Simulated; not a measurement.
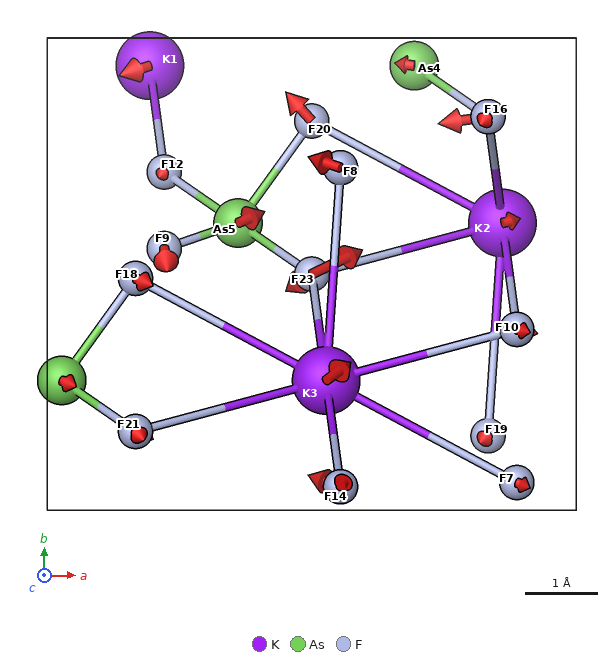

This is a relaxation of a defect cell of composition K₃As₃F₁₇ (cell charge +1) (started half-way along a vacancy jump, in the symmetry of that start). The starting structure is drawn; red arrows show the displacements, 2 times their true length.

A ball-and-stick model of the cell of the calculation (origin shifted), seen along the c axis.

Computed with DFT PBE, scalar-relativistic, plane waves, PAW.

The input:
```yaml
crystal:
  lattice:
    - [0.0, -1.0e-10, -7.423512155]
    - [3.8268446232, -6.6282893201, 0.0]
    - [-7.6536892465, 0.0, 0.0]
  atoms:
    - { symbol: K, position: [0.1666666667, 0.6666666667, 0.3333333333] }
    - { symbol: K, position: [0.8333333333, 0.3333333333, 0.6666666667] }
    - { symbol: K, position: [0.5, 1.0, 1.0] }
    - { symbol: As, position: [0.6666666667, 0.6666666667, 0.3333333333] }
    - { symbol: As, position: [0.3333333333, 0.3333333333, 0.6666666667] }
    - { symbol: As, position: [1.0, 0.0, 0.0] }
    - { symbol: F, position: [0.8605123218, 0.7838435346, 0.8919217673] }
    - { symbol: F, position: [0.5271789885, 0.4505102013, 0.2252551006] }
    - { symbol: F, position: [0.1938456552, 0.279294217, 0.720705783] }
    - { symbol: F, position: [0.8605123218, 0.1080782327, 0.2161564654] }
    - { symbol: F, position: [0.5271789885, 0.7747448994, 0.5494897987] }
    - { symbol: F, position: [0.1938456552, 0.441411566, 0.558588434] }
    - { symbol: F, position: [0.8605123218, 0.1080782327, 0.8919217673] }
    - { symbol: F, position: [0.5271789885, 0.7747448994, 0.2252551006] }
    - { symbol: F, position: [0.1394876782, 0.8919217673, 0.7838435346] }
    - { symbol: F, position: [0.8061543448, 0.558588434, 0.117176868] }
    - { symbol: F, position: [0.4728210115, 0.2252551006, 0.4505102013] }
    - { symbol: F, position: [0.1394876782, 0.2161564654, 0.1080782327] }
    - { symbol: F, position: [0.8061543448, 0.882823132, 0.441411566] }
    - { symbol: F, position: [0.4728210115, 0.5494897987, 0.7747448994] }
    - { symbol: F, position: [0.1394876782, 0.8919217673, 0.1080782327] }
    - { symbol: F, position: [0.8061543448, 0.558588434, 0.441411566] }
    - { symbol: F, position: [0.4728210115, 0.2252551006, 0.7747448994] }
total_charge: 1
basis:
  ecutwfc: 420
kpoints:
  mp_grid: { grid: [4, 3, 3] }
hamiltonian:
  xc: pbe
scf:
  occupations: { method: gaussian, width: 0.05 }
output:
  forces: true
  stress: true
  eigenvalues: true
  write_density: true
  write_potential: true
  elf: true
  volumetric_format: npy
relax:
  adjacent_minimum: "off"
  f_tol: 0.02
  max_steps: 60
  escape_saddle: false
```

Launched with:
```bash
dft run input.yaml --threads 4 --pin off --max-ram 9216MiB --backend cpu --events-out ev --progress --plain --runs-dir out
```

**Which element moves most?**

Fluorine: up to 0.50 Å, against 0.32 Å for potassium.

**What happened in the run?**

After 10 accepted moves (11 points after the start) the energy has fallen by 8.485 eV per cell of the calculation. The largest force component goes from 49 to 0.011 eV/Å. 1 step only repeated the SCF at the same geometry. The atom that moves furthest is F23 (0.50 Å along [2 1 −1]). By element the largest moves are F 0.50 Å, K 0.32 Å, As 0.26 Å. The lattice vectors keep their values. Near-neighbour distances that change, for instance: As5–F9 1.259 → 1.713 Å, K1–F14 3.036 → 3.420 Å, K2–F17 3.036 → 3.404 Å, K2–F23 3.036 → 2.705 Å. Bond angles that change, for instance: F17–As5–F20 89.2° → 115.2°, K2–F9–As5 130.3° → 111.2°, K2–F22–As4 148.0° → 166.3°.

Limits of the set-up: the periodic images lie only 7.4 Å apart, so the values are limited by the cell's size; the cell is charged, on a uniform background, and energies carry no finite-size correction.

Run time: the PBE relaxation behind this (23 atoms in its input) took 6.4 min of wall time on 4 threads (processor not recorded). The program was a development build.
